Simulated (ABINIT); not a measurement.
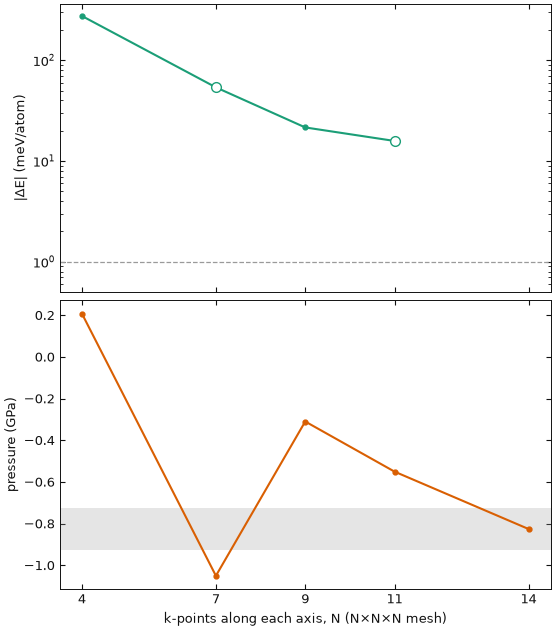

Scan of the k-point mesh.
- system: Al (Fm-3m, 1 atom in the cell)
- method: Kohn-Sham DFT of a periodic cell, PBE, JTH PAW PBE v2.0 (ABINIT 10.8.3); cutoff 544.23 eV, Fermi–Dirac smearing of 0.05 eV
ΔE is the free energy less its value at the densest setting, 14×14×14.
Dashed lines or grey bands mark the tolerance: 1 meV/atom and 0.1 GPa.
On logarithmic panels, open markers lie below the reference value and filled ones above.

### From which setting is the free energy converged to 1 meV/atom?

The free energy at the last setting but one, 11×11×11, is still more than 1 meV/atom from the densest setting's value, so the scan doesn't show it converged. It is off by 280 meV/atom at 4×4×4, 22 meV/atom at 9×9×9 and 16 meV/atom at 11×11×11. The system is metallic at this level, and the Fermi surface makes the k-point sum converge slowly and unevenly.

### And the pressure, to 0.1 GPa?

The pressure at the last setting but one, 11×11×11, is still more than 0.1 GPa from the densest setting's value, so the scan doesn't show it converged. It is 0.21 GPa at 4×4×4, −0.31 GPa at 9×9×9, −0.55 GPa at 11×11×11 and −0.83 GPa at 14×14×14.

Time and hardware: 5 timed runs behind this (PBE single point) took 1.8 to 5.2 s of wall time each (median 3 s), on one thread of various Arm Neoverse and Intel Xeon processors. Launch command: `abinit run.abi > log 2>&1`. The hosts were shared, so the times are rough.
